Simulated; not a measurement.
```
Br Gd La O H
1.0
     0.00000    7.97645    0.00000
    -7.97645    0.00000    0.00000
     3.98822   -3.98822    7.70401
Br Gd La O H
8 4 4 8 1
Direct
  0.56643 0.58944 0.63257
  0.07002 0.57186 0.63969
  0.56648 0.04369 0.63266
  0.06999 0.06842 0.63966
  0.16608 0.67136 0.34208
  0.67634 0.67136 0.34208
  0.17672 0.17517 0.34979
  0.67342 0.17518 0.34980
  0.32213 0.32449 0.14390
  0.82202 0.32385 0.14369
  0.32213 0.82002 0.14391
  0.82204 0.82043 0.14373
  0.91618 0.41738 0.83421
  0.41836 0.41738 0.83421
  0.92256 0.92140 0.84223
  0.42000 0.92141 0.84223
  0.50040 0.25147 0.00027
  0.00021 0.25147 0.00027
  0.50039 0.74935 0.00024
  0.00019 0.74935 0.00023
  0.24960 0.49975 0.99885
  0.74762 0.49776 0.99491
  0.25258 0.00270 0.00482
  0.75215 0.00224 0.00397
  0.57083 0.32117 0.64127
```

The SCF solution may not be the lowest one; Hubbard U of 7 eV on Gd f only; spin-polarised.

Theory: DFT PBEsol+U, scalar-relativistic, plane waves, PAW.

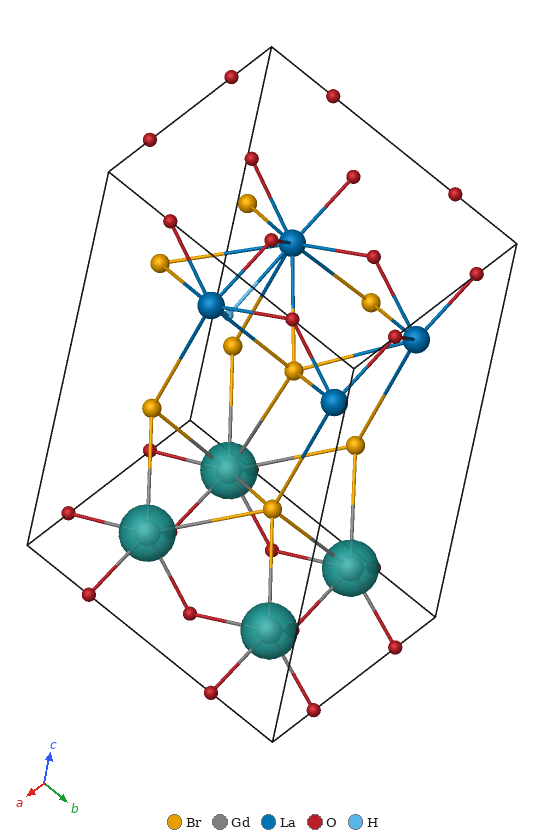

La$_{4}$Gd$_{4}$HBr$_{8}$O$_{8}$ (cell with a defect). Isosurfaces of the spin density (up minus down) at +1 (teal) and −1 e/Å³ (pink), seen at an oblique angle. Sticks mark near contacts.

Describe the spin distribution.

Answer. The largest spin moments sit on Gd: +6.9 μB (×4) in one cell of 25 atoms: parallel moments (a ferromagnetic arrangement) in this solution. The cell of the calculation (25 atoms) carries 28.0 μB of net spin moment. Only one sign reaches the isovalue.

Time and hardware: the PBEsol+U relaxation behind this (25 atoms in its input) needed 2.7 min of wall time on 8 threads of AMD EPYC 9R45 (Zen 5), with a peak memory of 5 GiB. The command was `dft run input.yaml --threads 8 --pin off --max-ram 14336MiB --backend cpu --events-out ev --progress --plain --runs-dir out`. The host was shared, so the time is rough. The program was a development build.
